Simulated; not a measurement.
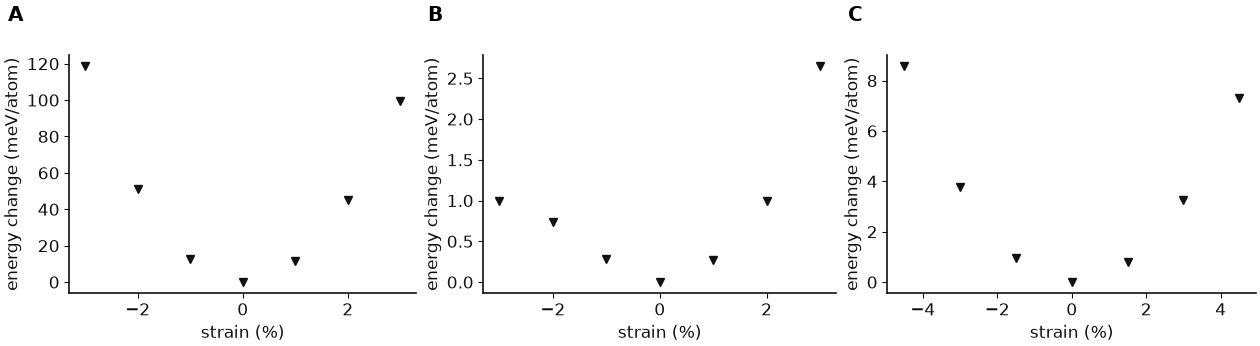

Each panel shows the energy change against strain for one of these solids: RbBr, Pm-3m (No. 221), 35.1 Å³/atom, strain kind uniaxial a; ScPt, Pm-3m (No. 221), 17.7 Å³/atom, strain kind uniaxial a; TaW, Cmmm (No. 65), 16.8 Å³/atom, strain kind isotropic.

Method: energy, stress and cell of a relaxed crystal along a series of strains, atoms and what the cell freedom names relaxed within the symmetry; stress is positive in compression; plane waves with PAW datasets, Γ-centred k mesh; energies extrapolated to zero smearing. Level: r2SCAN, no spin polarisation.

Question: Match the panels to the solids.

Answer: A is TaW (energy change from 0 meV/atom to 119 meV/atom); B is ScPt (energy change from 0.00 meV/atom to 2.65 meV/atom); C is RbBr (energy change from 0.00 meV/atom to 8.58 meV/atom).

For ScPt, limits of the calculation: given cell holds a small stress on this mesh; stress is not monotonic along the series.

For TaW, limits of the calculation: given cell holds a small stress on this mesh.

Wall time of the runs: r2SCAN cell relaxation (12 runs, 2 atoms), 8 s to 1.8 min each; r2SCAN single point (9 runs, 2 to 4 atoms), 2.3 to 91 s each. They ran on one thread (processor not recorded). Each time covers all that its run computed. The program was a development build.
